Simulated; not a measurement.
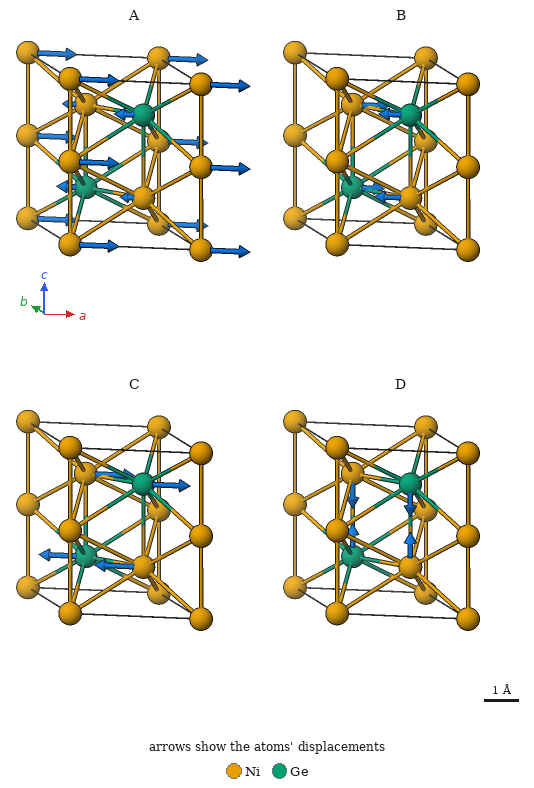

Four optical modes of solid Ni2Ge at the zone centre, in no order (one member of each degenerate set). The blue arrows give the relative displacements of the atoms. Style: ball-and-stick. Shown: the cell of the calculation, slightly off an axis.

Level of theory: DFT PBE, scalar-relativistic, plane waves, PAW. Set-up: plane-wave cutoff 420 eV; k-point mesh 12 × 12 × 8; occupations fermi dirac; smearing width 0.15 eV; no spin polarisation.

The frequencies depend somewhat on the k-mesh and the smearing.

**Rank the modes by frequency, softest first.**

C (90 cm⁻¹), A (169 cm⁻¹), D (196 cm⁻¹), B (281 cm⁻¹). C, E₂g: The Ni (2a) atoms stay at rest; all motion is along a; atoms of one kind move against one another, with no net shift of any sublattice; the kinetic energy is shared as Ge 53 %, Ni 47 %. A, E₁u: The Ni (2a) sublattice moves against the Ge and Ni (2d) sublattices, along a; the kinetic energy is shared as Ni 78 %, Ge 22 %. D, B₁g: The Ni (2a) atoms stay at rest; all motion is along c; atoms of one kind move against one another, with no net shift of any sublattice; the kinetic energy is shared as Ge 51 %, Ni 49 %. B, E₂g: The Ni (2a) atoms stay at rest; all motion is along a; atoms of one kind move against one another, with no net shift of any sublattice; the kinetic energy is shared as Ni 53 %, Ge 47 %. The crystal is metallic in this run.

The PBE phonon run behind this took 44 min of wall time on one thread of Intel Xeon 6975P-C (Granite Rapids), with a peak memory of 2.4 GiB. The command was `dft run input.yaml --threads 1 --pin off --max-ram 2560MiB --backend cpu --events-out ev --progress --plain --runs-dir out`. The host was shared with other jobs. The program was a development build.
